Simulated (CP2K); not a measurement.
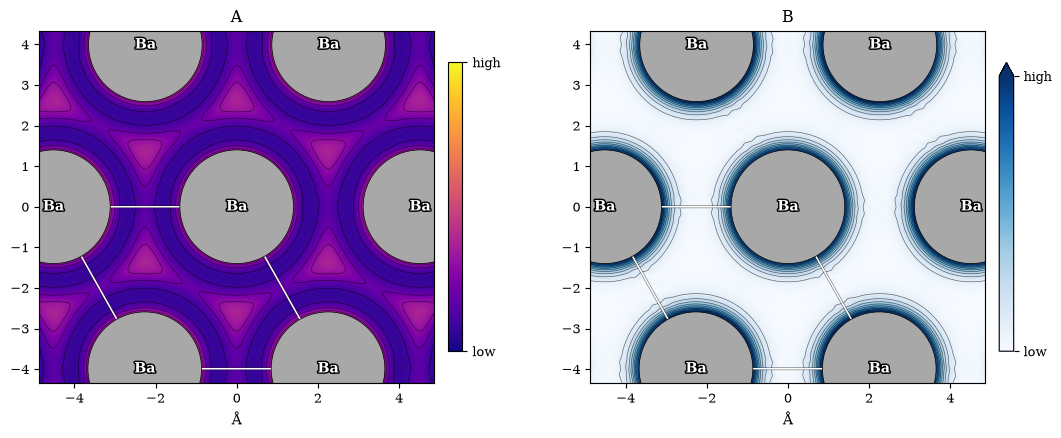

Ba: 2 fields on the (010) plane of the conventional cell, with unlabelled colour scales. Grey discs cover the atomic cores.

Space group P-1; a structure from a database of computed crystals, not necessarily the ambient phase; changed on purpose from its base cell (cell strained at random at fixed volume).

These are results of Kohn-Sham DFT of a periodic cell, r2SCAN with D4, GTH-SCAN with UZH-TZVP basis (CP2K 2026.2), not measurements.

```cif
data_structure
_symmetry_space_group_name_H-M 'P 1'
_symmetry_Int_Tables_number 1
_cell_length_a 4.5164
_cell_length_b 4.5589
_cell_length_c 4.5820
_cell_angle_alpha 90.563
_cell_angle_beta 119.420
_cell_angle_gamma 119.401
_cell_volume 67.56
loop_
_atom_site_label
_atom_site_type_symbol
_atom_site_fract_x
_atom_site_fract_y
_atom_site_fract_z
_atom_site_occupancy
Ba1 Ba 0.00000 0.00000 0.00000 1
```

Question: Match the panels to the quantities (electron localisation function and valence pseudo-density).

Answer: Panel A: electron localisation function. Panel B: valence pseudo-density. From the grid: Ba–Ba (4.52 Å): ρ at the midpoint is about 0.04 e/Å³; the ELF is about 0.15 at the midpoint (no shared electron pair shows on this line). Ba–Ba (4.58 Å): the density is about 0.03 e/Å³ at the midpoint; the ELF is about 0.20 at the midpoint (no localised pair shows between them).

Time and hardware: the CP2K run behind this took 55 s of wall time on one thread of Arm Neoverse V1. Launch command: `OMP_NUM_THREADS=1 cp2k.psmp -i ba_elf.inp -o ba_elf.out`. The host was shared, so the time is rough.
